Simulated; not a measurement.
# Al3GaN4: a changed input and its effect

System: Al3GaN4 (P1, 8 atoms in the cell).
Method of the first run: DFT PBEsol, scalar-relativistic, plane waves, PAW, no spin polarisation.

The structure derives from a Materials Project entry. Text and figures count atoms from 1; the logs count them from 0 in places.

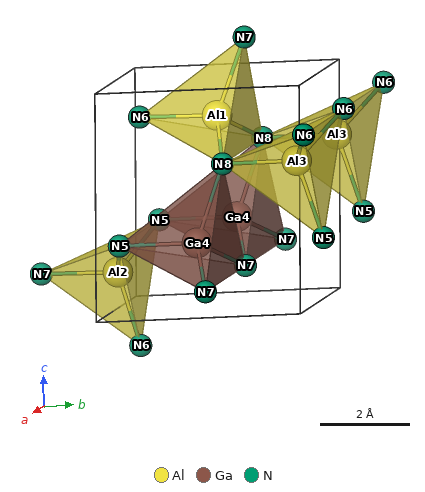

Figure 1. The input geometry (polyhedral view of the cell of the calculation, set on other vectors, seen slightly off an axis; polyhedra are completed across the faces of the cell; atoms are numbered from 1 in the order of the input). An atom can appear more than once, as a periodic image.

## Input, the first run
```yaml
crystal:
  lattice:
    - [4.8932267981, 0.124361184, -0.2590982386]
    - [0.0771825218, 3.1761670941, -0.0282601996]
    - [-0.2816017287, -0.0489967079, 5.2568930537]
  atoms:
    - { symbol: Al, position: [0.4973880639, 0.4899259431, 0.1707765371] }
    - { symbol: Al, position: [0.010500771, 0.5052905901, 0.8372217335] }
    - { symbol: Al, position: [-0.0111181371, 0.0116166306, 0.3271249891] }
    - { symbol: Ga, position: [0.498691473, 0.0121075078, 0.6688965235] }
    - { symbol: "N", position: [0.1146358438, -0.0034893629, 0.6704034341] }
    - { symbol: "N", position: [0.1183585847, 0.4945913375, 0.1635854051] }
    - { symbol: "N", position: [0.6338588896, 0.4978273082, 0.8321380318] }
    - { symbol: "N", position: [0.6212835111, -0.0078699544, 0.3298543458] }
basis:
  ecutwfc: 420
kpoints:
  mp_grid: { grid: [6, 8, 4] }
hamiltonian:
  xc: pbesol
scf:
  occupations: { method: gaussian, width: 0.05 }
output:
  forces: true
  stress: true
  eigenvalues: true
```

Command:
```bash
dft run input.yaml --threads 2 --pin off --max-ram 5120MiB --backend cpu --events-out ev --progress --plain --runs-dir out
```

Hardware: 2 threads of AMD EPYC (Zen 5), 32 GiB of memory available, shared host.

## Output, shortened to warnings, some set-up lines, iterations and results (the first run)
```
Basis set: ecut = 420 eV, 1603 PW (Γ), exchange–correlation on 72×48×72 points (8 copies of the dense FFT grid, shifted against one another)
Symmetry: 1 space group operations
k-points: 100 of 192 (time reversal used)
Initial density: superposition of atomic densities (neutral atoms: chi_scale 0, normalization atom), corrected by the library's trained network
[...]
SCF iter   1: F=—  HF=-6839.818742 eV  |F-HF|=—  |Δ(HF+E_count)|=         —  Δρ=1.11e-2  dr2=1.02e-1  ethr=1.77e-3  ⟨swp⟩=6.6  Hψ=14593  notcnv=0  defer=12
SCF iter   2: F=—  HF=-6839.788851 eV  |F-HF|=—  |Δ(HF+E_count)|=   2.99e-2  Δρ=1.93e-3  dr2=3.10e-3  ethr=2.43e-4  ⟨swp⟩=2.5  Hψ=5546  notcnv=0  defer=323
SCF iter   3: F=—  HF=-6839.788333 eV  |F-HF|=—  |Δ(HF+E_count)|=   5.18e-4  Δρ=9.65e-4  dr2=6.97e-4  ethr=7.39e-6  ⟨swp⟩=2.2  Hψ=3890  notcnv=0  defer=223
SCF iter   4: F=—  HF=-6839.788209 eV  |F-HF|=—  |Δ(HF+E_count)|=   1.24e-4  Δρ=1.62e-4  dr2=2.23e-5  ethr=1.66e-6  ⟨swp⟩=2.7  Hψ=4906  notcnv=0  defer=223
SCF iter   5: F=—  HF=-6839.788370 eV  |F-HF|=—  |Δ(HF+E_count)|=   1.61e-4  Δρ=9.00e-5  dr2=5.39e-6  ethr=5.30e-8  ⟨swp⟩=2.0  Hψ=4659  notcnv=0  defer=223
SCF iter   6: F=—  HF=-6839.788370 eV  |F-HF|=—  |Δ(HF+E_count)|=   3.79e-7  Δρ=2.53e-5  dr2=5.40e-7  ethr=1.28e-8  ⟨swp⟩=3.0  Hψ=5287  notcnv=0  defer=223
SCF iter   7: F=-6839.788370 eV  HF=-6839.788370 eV  |F-HF|=6.62e-8  |Δ(HF+E_count)|=   5.29e-8  Δρ=1.02e-5  dr2=8.56e-8  ethr=2.38e-10  ⟨swp⟩=9.4  Hψ=12430  notcnv=0
SCF 1 converged in 7 iterations: F = -6839.788370 eV  dr2 = 8.56e-8
SCF converged after 7 iterations
Free energy (F): -6839.788370 eV
Harris-Foulkes:  -6839.788370 eV  (|F-HF|=6.62e-8)
Internal energy: -6839.788370 eV  (E = F + TS)
E sigma→0 (E₀):  -6839.788370 eV
Fermi energy:    10.374496 eV
--- Per-component energies (eV) ---
  E_band       = 45.906805
  E_kinetic    = 731.677363
  E_local      = -3119.290679  (includes V_loc(G=0)·N_el)
  E_nonlocal   = 644.400921
  E_hartree    = 1378.254082
  E_xc         = -432.519612
  E_vxc        = -459.777835  (∫ρ·V_xc dr)
  E_paw        = -3810.069489  (= ΣΔE_a)
  E_vpaw       = -507.605919  (= ΣTr[D̂ρ^β])
  E_aug_tail   = 0.000270  (compensation charges beyond the density's cutoff)
  E_ewald      = -2233.274015
  E_core_change = 1.032790  (= ΣΔE_core)
  E_smearing   = -0.000000  (= −TS)
  E_closure    = 0.000000  (closes the sum)
  Σ components = -6839.788370   (vs F -6839.788370, Δ=0.00e0)
--- Forces (eV/Å), atoms counted from 1 ---
  atom   1  Al     0.57495696     0.54519335    -0.69769925
  atom   2  Al    -0.56693062    -0.02546261    -2.34330413
  atom   3  Al     1.44326855    -0.44437496    -0.34588061
  atom   4  Ga     0.43895771    -0.57244883    -0.32120688
  atom   5  N     -0.40476994     0.09041933     0.33040717
  atom   6  N      0.22649036     0.25505526     2.60168128
  atom   7  N     -0.85623077     0.36140466     1.22241263
  atom   8  N     -0.85569891    -0.20980612    -0.44637360
  max |Σ_I F_I| component: 4.33e-5 eV/Å
--- Stress (GPa, compression-positive) ---
       20.588226      -5.396772      13.786808
       -5.396772       0.070682       3.246333
       13.786786       3.246330      14.702874
  P = ⅓ Tr σ = 11.7873 GPa (117.873 kbar)
```

For the second run the input was changed thus:
```diff
-    - [4.8932267981, 0.124361184, -0.2590982386]
-    - [0.0771825218, 3.1761670941, -0.0282601996]
-    - [-0.2816017287, -0.0489967079, 5.2568930537]
+    - [5.4090196669, 0.1555696548, -0.1292756481]
+    - [0.0965487107, 3.2445331424, 0.0867776604]
+    - [-0.1424781174, 0.1501077048, 5.7037261311]
-    - { symbol: Al, position: [0.4973880639, 0.4899259431, 0.1707765371] }
-    - { symbol: Al, position: [0.010500771, 0.5052905901, 0.8372217335] }
-    - { symbol: Al, position: [-0.0111181371, 0.0116166306, 0.3271249891] }
-    - { symbol: Ga, position: [0.498691473, 0.0121075078, 0.6688965235] }
-    - { symbol: "N", position: [0.1146358438, -0.0034893629, 0.6704034341] }
-    - { symbol: "N", position: [0.1183585847, 0.4945913375, 0.1635854051] }
-    - { symbol: "N", position: [0.6338588896, 0.4978273082, 0.8321380318] }
-    - { symbol: "N", position: [0.6212835111, -0.0078699544, 0.3298543458] }
+    - { symbol: Al, position: [0.5102087924, 0.5167818077, 0.1810737799] }
+    - { symbol: Al, position: [-0.0043624573, 0.4886762849, 0.8254195393] }
+    - { symbol: Al, position: [0.0167613685, 2.57067e-05, 0.3367514026] }
+    - { symbol: Ga, position: [0.5060942001, 0.0082595112, 0.6544949041] }
+    - { symbol: "N", position: [0.1231385662, -0.0113159178, 0.6679359912] }
+    - { symbol: "N", position: [0.101621939, 0.4595370115, 0.161855614] }
+    - { symbol: "N", position: [0.6210458663, 0.5254169452, 0.8535472226] }
+    - { symbol: "N", position: [0.6090907248, 0.0126186506, 0.3189225464] }
```

What does this change do to the results?

With the same functional and potentials, the second run lies 147.6 meV per atom higher. The gap on the mesh goes from 3.34 to 1.79 eV. The pressure goes from 11.79 to −19.49 GPa. The largest force goes from 2.624 to 2.198 eV/Å. The volume per atom goes from 10.18 to 12.48 Å³. The number of SCF iterations is the same. The plane waves at Γ go from 1603 to 1967.

## Output, shortened to warnings, some set-up lines, iterations and results (the second run)
```
Basis set: ecut = 420 eV, 1967 PW (Γ), exchange–correlation on 80×48×80 points (8 copies of the dense FFT grid, shifted against one another)
Symmetry: 1 space group operations
k-points: 100 of 192 (time reversal used)
Initial density: superposition of atomic densities (neutral atoms: chi_scale 0, normalization atom), corrected by the library's trained network
[...]
SCF iter   1: F=—  HF=-6838.642250 eV  |F-HF|=—  |Δ(HF+E_count)|=         —  Δρ=1.09e-2  dr2=1.31e-1  ethr=1.77e-3  ⟨swp⟩=6.2  Hψ=14042  notcnv=0  defer=7
SCF iter   2: F=—  HF=-6838.607923 eV  |F-HF|=—  |Δ(HF+E_count)|=   3.43e-2  Δρ=1.77e-3  dr2=2.28e-3  ethr=3.11e-4  ⟨swp⟩=2.3  Hψ=5212  notcnv=0  defer=299
SCF iter   3: F=—  HF=-6838.607687 eV  |F-HF|=—  |Δ(HF+E_count)|=   2.36e-4  Δρ=9.08e-4  dr2=8.63e-4  ethr=5.42e-6  ⟨swp⟩=2.6  Hψ=4767  notcnv=0  defer=199
SCF iter   4: F=—  HF=-6838.607637 eV  |F-HF|=—  |Δ(HF+E_count)|=   5.00e-5  Δρ=4.70e-4  dr2=2.26e-4  ethr=2.06e-6  ⟨swp⟩=2.0  Hψ=4398  notcnv=0  defer=199
SCF iter   5: F=—  HF=-6838.607554 eV  |F-HF|=—  |Δ(HF+E_count)|=   8.33e-5  Δρ=8.82e-5  dr2=9.00e-6  ethr=5.39e-7  ⟨swp⟩=2.0  Hψ=4683  notcnv=0  defer=199
SCF iter   6: F=—  HF=-6838.607545 eV  |F-HF|=—  |Δ(HF+E_count)|=   8.52e-6  Δρ=4.53e-5  dr2=2.26e-6  ethr=2.14e-8  ⟨swp⟩=2.0  Hψ=4521  notcnv=0  defer=199
SCF iter   7: F=-6838.607545 eV  HF=-6838.607545 eV  |F-HF|=6.43e-9  |Δ(HF+E_count)|=   4.31e-7  Δρ=1.06e-5  dr2=9.66e-8  ethr=2.38e-10  ⟨swp⟩=7.6  Hψ=14007  notcnv=0
SCF 1 converged in 7 iterations: F = -6838.607545 eV  dr2 = 9.66e-8
SCF converged after 7 iterations
Free energy (F): -6838.607545 eV
Harris-Foulkes:  -6838.607545 eV  (|F-HF|=6.43e-9)
Internal energy: -6838.607545 eV  (E = F + TS)
E sigma→0 (E₀):  -6838.607545 eV
Fermi energy:    7.189929 eV
--- Per-component energies (eV) ---
  E_band       = -40.561541
  E_kinetic    = 698.933502
  E_local      = -3312.643808  (includes V_loc(G=0)·N_el)
  E_nonlocal   = 639.129602
  E_hartree    = 1442.318812
  E_xc         = -421.744463
  E_vxc        = -445.935187  (∫ρ·V_xc dr)
  E_paw        = -3806.521602  (= ΣΔE_a)
  E_vpaw       = -504.684702  (= ΣTr[D̂ρ^β])
  E_aug_tail   = 0.000255  (compensation charges beyond the density's cutoff)
  E_ewald      = -2079.112633
  E_core_change = 1.032790  (= ΣΔE_core)
  E_smearing   = -0.000000  (= −TS)
  E_closure    = -0.000000  (closes the sum)
  Σ components = -6838.607545   (vs F -6838.607545, Δ=0.00e0)
--- Forces (eV/Å), atoms counted from 1 ---
  atom   1  Al    -0.94892403     0.50102981    -1.83402974
  atom   2  Al     0.10433875     0.01178255     0.88203320
  atom   3  Al    -0.82502753    -1.17256833    -0.41861142
  atom   4  Ga    -0.38853508     0.37726482     1.07161941
  atom   5  N     -0.74209782     0.22879365    -0.36676768
  atom   6  N      1.16917580     1.85008002     0.19878630
  atom   7  N      0.61575472    -0.77890528    -1.02060529
  atom   8  N      1.01532328    -1.01747829     1.48759271
  max |Σ_I F_I| component: 1.75e-5 eV/Å
--- Stress (GPa, compression-positive) ---
      -23.098838      -5.246723       4.470003
       -5.246715     -15.013604      -8.274936
        4.470002      -8.274953     -20.348237
  P = ⅓ Tr σ = -19.4869 GPa (-194.869 kbar)
```

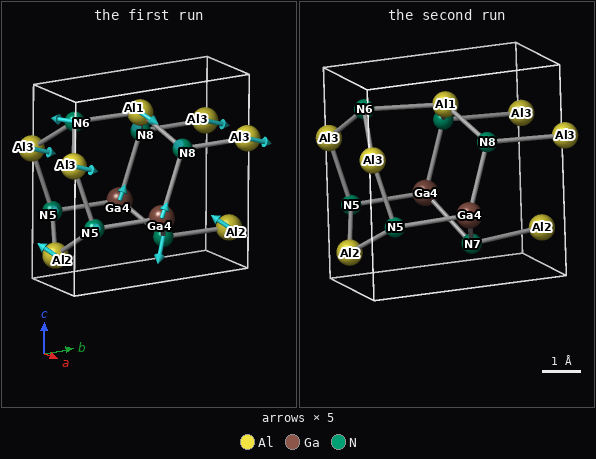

Figure 2. The two input geometries at one scale (ball-and-stick view of the cell of the calculation, set on other vectors, seen slightly off an axis). The teal arrows on the first give the shifts of the atoms relative to the cell, with their mean removed, magnified 5 times. The atom that moves furthest relative to the cell is N7 (0.17 Å). Largest moves by element: N 0.17 Å, Al 0.16 Å, Ga 0.09 Å. (The mean shift of all atoms is removed.) The drawn cell changes as follows: a 3.177 → 3.247 Å (+2.2 %), b 4.902 → 5.413 Å (+10.4 %), c 5.265 → 5.707 Å (+8.4 %), α 83.9° → 87.2°, β 88.9° → 93.0°, γ 87.1° → 86.7°; the volume changes by +22.7 %. Among the contacts that change: Al3–N8 1.808 → 2.202 Å, Al1–N6 1.854 → 2.228 Å, Ga4–N7 1.868 → 2.179 Å, Al2–N6 1.744 → 1.973 Å.

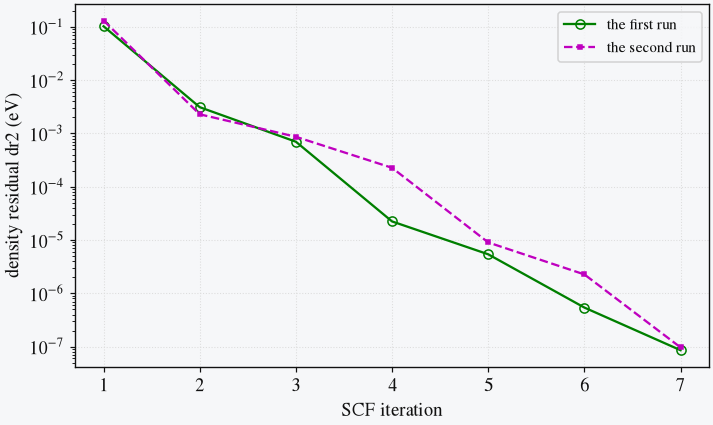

Figure 3. Convergence of the two runs: density residual dr2 against the SCF iteration. The first run takes 7 iterations in all, and the second run takes 7.

## The two runs side by side

| quantity | the first run | the second run |
| --- | --- | --- |
| outcome | converged | converged |
| free energy per atom (eV) | −854.9735 | −854.8259 |
| gap on the mesh (eV) | 3.34 | 1.79 |
| pressure (GPa) | 11.79 | −19.49 |
| volume per atom (Å³) | 10.18 | 12.48 |
| largest force (eV/Å) | 2.624 | 2.198 |
| SCF iterations | 7 | 7 |
| irreducible k-points | 100 | 100 |
| plane waves at Γ | 1603 | 1967 |
| wall time (shared host) | 3.6 s | 4.3 s |

For the second run: The cell is under a tension of 19.5 GPa at this level, so it is not at its volume of zero pressure.
